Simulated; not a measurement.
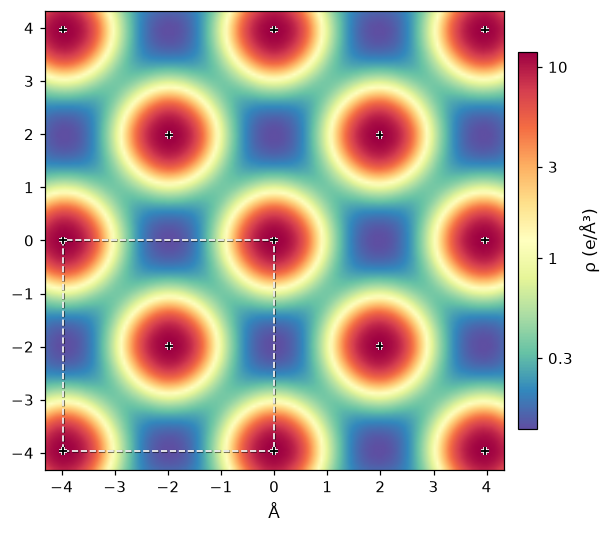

The valence electron density on a plane through atoms (crosses mark nuclei in the plane).

The calculation used an electronic-structure code, DFT PBE, scalar-relativistic, plane waves, PAW.

Candidates:
A. PbI2, a = 4.68 Å, b = 4.68 Å, c = 7.69 Å, α = 90.00°, β = 90.00°, γ = 120.00°. Space group P-3m1.
B. Pt, a = 3.97 Å, b = 3.97 Å, c = 3.97 Å, α = 90.00°, β = 90.00°, γ = 90.00°. Space group Fm-3m.
C. HPt20C (slab), a = 5.61 Å, b = 6.88 Å, c = 27.39 Å, α = 90.00°, β = 90.00°, γ = 90.00°. Relaxed with some atoms held in place (force components of up to 1.0 eV/Å remain on those); computed without spin polarisation.

**Which system is this?**

Candidate B: Pt on the (010) plane of the conventional cell, which holds Pt. Pt–Pt (2.81 Å): the density is about 0.35 e/Å³ at the midpoint.

Timing: 3 timed runs behind this took 4.9 s to 42 min of wall time each, on 2 to 4 threads of various AMD EPYC, Arm Neoverse and Intel Xeon processors. The hosts were shared, so the times are rough. The program was a development build.
